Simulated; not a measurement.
# Band-structure calculation, with input and output: ZrRh

ZrRh (Pm-3m, 2 atoms in the cell), computed with DFT, r2SCAN, PAW with the program's default frozen-core files, scalar-relativistic, no spin polarisation.

The structure derives from an entry of the Crystallography Open Database. It belongs to a series of runs on one base structure; here: functional r2scan, PAW files. Figures and captions count atoms from 1; the log counts them from 0 in places.

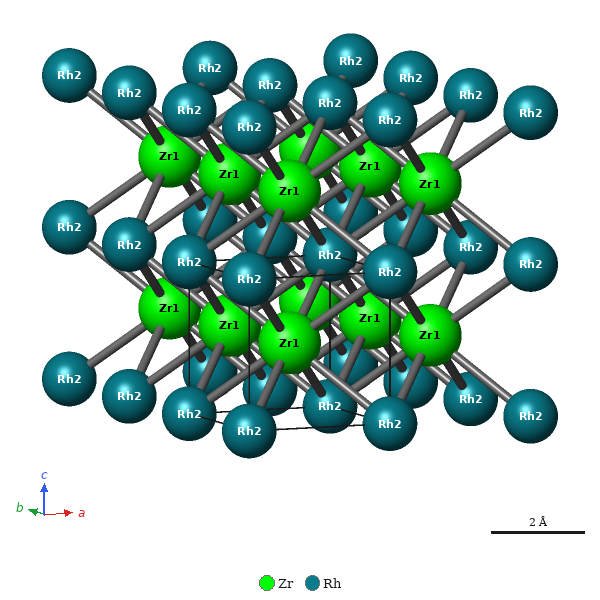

Figure 1. The structure as given in the input (ball-and-stick view of the cell of the calculation, repeated 2 × 3 × 2, seen slightly off an axis; atoms are numbered from 1 in the order of the input). An atom can appear more than once, as a periodic image. Near neighbours in the periodic cell (some may lie outside the picture): Zr has 8 Rh at 2.85 Å; Rh has 8 Zr at 2.85 Å.

Results in brief

- outcome: converged
- space group (tolerance 0.01 Å): Pm-3m (221)
- electrons treated: 29
- free energy: −10611.8999 eV
- Fermi energy: 18.071 eV
- pressure: −1.99 GPa
- field gradient V_zz (10²¹ V/m²): zero at all sites
- electronic character: metal
- largest force (length of the vector): under 0.001 eV/Å
- hardware: 1 thread of Arm Neoverse V1, 24 GiB of memory available, shared host
- wall time: 11 s
- peak memory: 0.43 GiB

Notes

The program warns: the field gradients leave out spin–orbit coupling.

The input
```yaml
crystal:
  lattice:
    - [3.295, 0.0, 0.0]
    - [0.0, 3.295, 0.0]
    - [0.0, 0.0, 3.295]
  atoms:
    - { symbol: Zr, position: [0.5, 0.5, 0.5] }
    - { symbol: Rh, position: [0.0, 0.0, 0.0] }
kpoints:
  mp_grid: { grid: [11, 11, 11] }
  band_path:
    path:
      - [0.0, 0.0, 0.0]
      - [0.0, 0.5, 0.0]
      - [0.5, 0.5, 0.0]
      - [0.0, 0.0, 0.0]
      - [0.5, 0.5, 0.5]
      - [0.0, 0.5, 0.0]
      - [0.5, 0.5, 0.5]
      - [0.5, 0.5, 0.0]
    npoints: 5
scf:
  occupations: { method: fermi_dirac, width: 0.05 }
hamiltonian:
  xc: r2scan
  pseudopotentials: { kind: paw }
output:
  forces: true
  stress: true
  eigenvalues: true
  efg: { contact_densities: true }
  write_density: true
  write_potential: true
  elf: true
  volumetric_format: npy
```

Command:
```bash
dft run input.yaml --threads 1 --pin off --max-ram 2048MiB --backend cpu --events-out ev --progress --plain --runs-dir out
```

What the program printed
```
Zr, Rh: output.efg is read without spin–orbit coupling, which moves field gradients at and beside such atoms by some per cent and up to a factor of two; PAW files take it under magnetization.noncollinear and magnetization.spin_orbit
Engine: dft, aarch64-unknown-linux-gnu
Pseudopotentials: kind: paw
Pseudopotential: Zr, paw, valence charge 12, recommended cutoff 500 eV (meta_gga), Zr.paw
Pseudopotential: Rh, paw, valence charge 17, recommended cutoff 500 eV (meta_gga), Rh.paw
Functional definition: r2SCAN
  parameter k0 = 0.174
  parameter k1 = 0.065
  parameter a1 = 4.9479
  exchange = r2scan_x(k0 = k0, k1 = k1, a1 = a1)
  correlation = r2scan_c
Crystal: 2 atoms, lattice volume = 35.774 Å³
Basis set: ecut = 500 eV, 925 PW (Γ), exchange–correlation on 100×100×100 points (64 copies of the dense FFT grid, shifted against one another)
Bands: 19, of which v1, the nominal top of the filled ones, is band 15 counted from 1 (14 counted from 0)
Symmetry: 48 space group operations
Space group: Pm-3m (ITA 221), of the structure as read, at distance tolerance 3.3e-5 Å
k-points: 56 of 1331
Non-local potential: Zr, projectors of the file, l = 0: 3, l = 1: 2, l = 2: 2, l = 3: 2
Non-local potential: Rh, projectors of the file, l = 0: 3, l = 1: 2, l = 2: 2, l = 3: 1
PAW form: soft (Blöchl's): semilocal exchange-correlation on the pseudo side does not see the compensation charge
PAW frozen core: Zr, regenerated for the run's functional (the file was generated under x = pbe(κ = 0.804, μ = 0.2195149727645171), c = pbe(β = 0.06672455060314922))
PAW frozen core: Rh, regenerated for the run's functional (the file was generated under x = pbe(κ = 0.804, μ = 0.2195149727645171), c = pbe(β = 0.06672455060314922))
PAW one-centre angular grid: Zr, 590 points (default); XC on 160 Gauss nodes
PAW one-centre angular grid: Rh, 590 points (default); XC on 160 Gauss nodes
Initial density: superposition of atomic densities (neutral atoms: chi_scale 0, normalization atom), corrected by the library's trained network
Initial wavefunctions: pseudopotential atomic-orbital guess
Functional: x = r2scan, c = r2scan; τ floored in thin density (d = 2e-4 eV/Å³)
SCF iter   1: F=—  HF=-10611.903204 eV  |F-HF|=—  |Δ(HF+E_count)|=         —  Δρ=1.81e-2  dr2=2.43e-1  dr2_τ=1.81e-2  ethr=1.77e-3  ⟨swp⟩=4.8  Hψ=4346  notcnv=0
preconditioner: auto → none  [metal: Δε(μ)=0.033 eV  Ē_g=5.514 eV  σ=0.050 eV  W_gap=0.16  n_scr=6 (ndim 8)  ℏωp=22.4 eV  f_vac=0.000  D(μ)=1.46/eV (n_scr^D=18)  sad-step TF]
SCF iter   2: F=—  HF=-10611.899794 eV  |F-HF|=—  |Δ(HF+E_count)|=   3.41e-3  Δρ=9.80e-3  dr2=2.34e-2  dr2_τ=1.28e-2  ethr=8.37e-4  ⟨swp⟩=2.0  Hψ=1744  notcnv=0
SCF iter   3: F=—  HF=-10611.899281 eV  |F-HF|=—  |Δ(HF+E_count)|=   5.13e-4  Δρ=2.70e-3  dr2=1.57e-3  dr2_τ=3.20e-4  ethr=8.07e-5  ⟨swp⟩=2.6  Hψ=1895  notcnv=0
SCF iter   4: F=—  HF=-10611.899802 eV  |F-HF|=—  |Δ(HF+E_count)|=   5.21e-4  Δρ=1.29e-3  dr2=4.29e-4  dr2_τ=5.03e-5  ethr=5.40e-6  ⟨swp⟩=2.2  Hψ=1784  notcnv=0
SCF iter   5: F=—  HF=-10611.899860 eV  |F-HF|=—  |Δ(HF+E_count)|=   5.87e-5  Δρ=1.68e-4  dr2=4.87e-6  dr2_τ=5.81e-7  ethr=1.48e-6  ⟨swp⟩=2.2  Hψ=1781  notcnv=0
SCF iter   6: F=—  HF=-10611.899861 eV  |F-HF|=—  |Δ(HF+E_count)|=   9.71e-7  Δρ=4.91e-5  dr2=1.37e-6  dr2_τ=6.42e-8  ethr=1.68e-8  ⟨swp⟩=2.0  Hψ=1830  notcnv=0
SCF iter   7: F=-10611.899861 eV  HF=-10611.899861 eV  |F-HF|=2.84e-8  |Δ(HF+E_count)|=   9.10e-8  Δρ=9.52e-6  dr2=4.32e-8  dr2_τ=4.96e-10  ethr=3.45e-10  ⟨swp⟩=7.0  Hψ=6386  notcnv=0
SCF 1 converged in 7 iterations: F = -10611.899861 eV  dr2 = 4.32e-8
  greatest PAW one-centre occupation: 1.000 electrons in one spin orbital (limit 2), on the Rh atom at site 1 (counted from 0), in its partial waves of l = 0
```

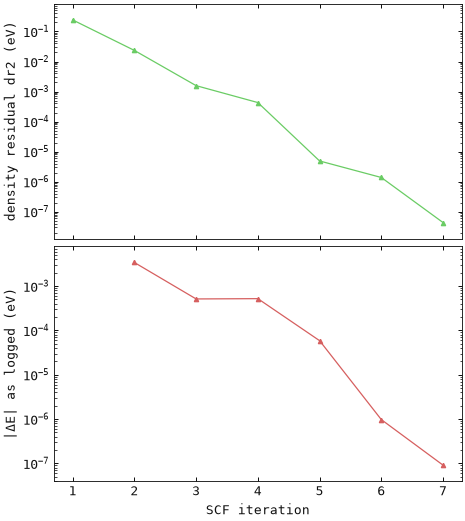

Figure 2. Convergence of the self-consistent field: density residual dr2 and size of the energy change against the SCF iteration. The residual falls at every step.

```
NSCF: frozen V_eff on 36 k-points
SCF converged after 7 iterations
Free energy (F): -10611.899861 eV
Harris-Foulkes:  -10611.899861 eV  (|F-HF|=2.84e-8)
Internal energy: -10611.884267 eV  (E = F + TS)
E sigma→0 (E₀):  -10611.892064 eV
Entropy (-TS):   -0.015594 eV (-7.797 meV/atom)
Fermi energy:    18.070644 eV
--- Per-component energies (eV) ---
  E_band       = -239.206179
  E_kinetic    = 905.977213
  E_local      = -2477.441692  (includes V_loc(G=0)·N_el)
  E_nonlocal   = 434.938825
  E_hartree    = 872.918455
  E_xc         = -372.889591
  E_vxc        = -526.322577  (∫ρ·V_xc dr)
  E_paw        = -6575.445306  (= ΣΔE_a)
  E_vpaw       = -356.333781  (= ΣTr[D̂ρ^β])
  E_aug_tail   = 0.000710  (compensation charges beyond the density's cutoff)
  E_vtau       = 34.129710  (kinetic-family band-sum trace: ∫τ·v_τ [+ j·A + Jᵃ·Aᵃ] dr)
  E_ewald      = -3399.408181
  E_core_change = -0.534701  (= ΣΔE_core)
  E_smearing   = -0.015594  (= −TS)
  E_closure    = 0.000000  (closes the sum)
  Σ components = -10611.899861   (vs F -10611.899861, Δ=0.00e0)
--- Forces (eV/Å), atoms counted from 1 ---
  atom   1  Zr     0.00000000     0.00000000     0.00000000
  atom   2  Rh    -0.00000000    -0.00000000     0.00000000
  max |Σ_I F_I| component: 2.08e-29 eV/Å
--- Stress (GPa, compression-positive) ---
       -1.993435       0.000000       0.000000
       -0.000000      -1.993435       0.000000
        0.000000       0.000000      -1.993435
  P = ⅓ Tr σ = -1.9934 GPa (-19.934 kbar)
--- PAW observables at the nuclei: V_zz in 10²¹ V/m², potentials from the cell's mean, atoms counted from 1 ---
  atom   1  Zr V_zz =    -0.000000   η = 0.0000   by run symmetry: forbidden
            electrostatic potential = -5931.218815 V   contact ρ = 490175.555270 e/Å³
  atom   2  Rh V_zz =    -0.000000   η = 0.0000   by run symmetry: forbidden
            electrostatic potential = -7025.017454 V   contact ρ = 789363.685986 e/Å³
--- Band table (eV; the first three rows and the last of 56) ---
  k-point 0: bands = ["-62.8092", "-33.0671", "-29.8989", "-29.8989", "-29.8989", "-10.1873", "-10.1873", "-10.1873", "10.7839", "12.9371", "12.9371", "15.6251", "15.6251", "15.6251", "19.2589", "19.2589", "22.3486", "22.3486", "22.3486"]
  k-point 1: bands = ["-62.8090", "-33.0655", "-29.9013", "-29.8985", "-29.8985", "-10.2244", "-10.1855", "-10.1855", "10.9537", "13.0126", "13.0570", "15.6077", "15.6077", "15.6613", "19.1032", "19.3152", "21.8543", "21.8543", "22.2676"]
  k-point 2: bands = ["-62.8084", "-33.0610", "-29.9076", "-29.8973", "-29.8973", "-10.3229", "-10.1809", "-10.1809", "11.4413", "13.2324", "13.3834", "15.5663", "15.5663", "15.7619", "18.6733", "19.4293", "20.9114", "20.9114", "22.0490"]
  k-point 55: bands = ["-62.8012", "-32.9627", "-29.9382", "-29.9381", "-29.9381", "-10.5260", "-10.5260", "-10.5246", "14.4576", "14.5846", "14.5846", "15.7353", "15.7353", "15.8057", "17.2423", "17.2423", "22.7641", "22.7641", "24.1770"]
```

File rho_z.tsv
```
# z_ang	rho[e/angstrom^3]
# format = dft-planar-average/11
# lattice	3.295000000	0.000000000	0.000000000
# lattice	0.000000000	3.295000000	0.000000000
# lattice	0.000000000	0.000000000	3.295000000
# sites	2
# site	40	1.647500000	1.647500000	1.647500000
# site	45	0.000000000	0.000000000	0.000000000
0.000000	1.518142e0
0.131800	1.451755e0
0.263600	1.265744e0
0.395400	1.007454e0
0.527200	7.466556e-1
0.659000	5.450835e-1
0.790800	4.398612e-1
0.922600	4.398484e-1
1.054400	5.168851e-1
1.186200	6.280762e-1
1.318000	7.290218e-1
1.449800	7.902340e-1
1.581600	8.133968e-1
1.713400	8.133968e-1
1.845200	7.902340e-1
1.977000	7.290218e-1
2.108800	6.280762e-1
2.240600	5.168851e-1
2.372400	4.398484e-1
2.504200	4.398612e-1
2.636000	5.450835e-1
2.767800	7.466556e-1
2.899600	1.007454e0
3.031400	1.265744e0
3.163200	1.451755e0
```

File v_z.tsv
```
# z_ang	v_es[eV]	v_tot[eV]
# format = dft-planar-average/11
# xc	r2scan
# density_cutoff_ev	2000
# datasets	Zr=:simpson_from_first_knot:soft:shift=0	Rh=:simpson_from_first_knot:soft:shift=0
# lattice	3.295000000	0.000000000	0.000000000
# lattice	0.000000000	3.295000000	0.000000000
# lattice	0.000000000	0.000000000	3.295000000
# sites	2
# site	40	1.647500000	1.647500000	1.647500000
# site	45	0.000000000	0.000000000	0.000000000
0.000000	3.633309e0	-1.134064e1
0.131800	4.051850e0	-1.084092e1
0.263600	5.236512e0	-9.233020e0
0.395400	6.985626e0	-6.924060e0
0.527200	8.964611e0	-4.213961e0
0.659000	1.068617e1	-1.778002e0
0.790800	1.156368e1	-5.431384e-1
0.922600	1.113495e1	-1.036477e0
1.054400	9.531338e0	-2.951749e0
1.186200	7.430805e0	-5.505534e0
1.318000	5.424048e0	-7.718331e0
1.449800	3.876756e0	-9.502997e0
1.581600	3.036011e0	-1.049216e1
1.713400	3.036011e0	-1.049216e1
1.845200	3.876756e0	-9.502997e0
1.977000	5.424048e0	-7.718331e0
2.108800	7.430805e0	-5.505534e0
2.240600	9.531338e0	-2.951749e0
2.372400	1.113495e1	-1.036477e0
2.504200	1.156368e1	-5.431384e-1
2.636000	1.068617e1	-1.778002e0
2.767800	8.964611e0	-4.213961e0
2.899600	6.985626e0	-6.924060e0
3.031400	5.236512e0	-9.233020e0
3.163200	4.051850e0	-1.084092e1
```

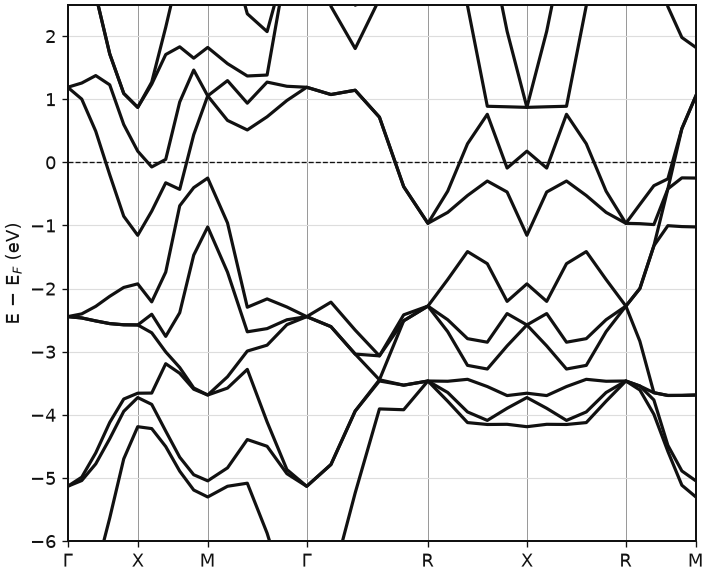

Figure 3. Band structure along Γ–X–M–Γ–R–X–R–M, with energies from the Fermi level. Bands cross the Fermi level: a metal at this level of theory.

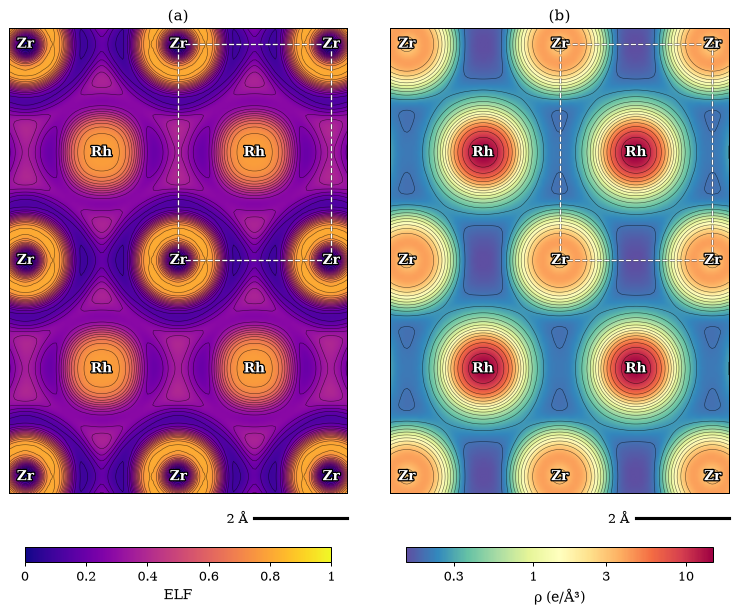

Figure 4. (a) ELF; (b) valence pseudo-density on the (110) plane of the conventional cell. Atoms in the plane: Zr and Rh. Zr–Rh (2.85 Å): ρ at the midpoint is about 0.27 e/Å³; the ELF is about 0.25 at the midpoint (no shared electron pair). Away from the nuclei the density in this plane falls to 0.15 e/Å³ at its lowest. The strong features right at Zr and Rh lie inside the PAW spheres (semicore, d or f shells) and say nothing about bonding. The fields are those of the smooth PAW valence density.
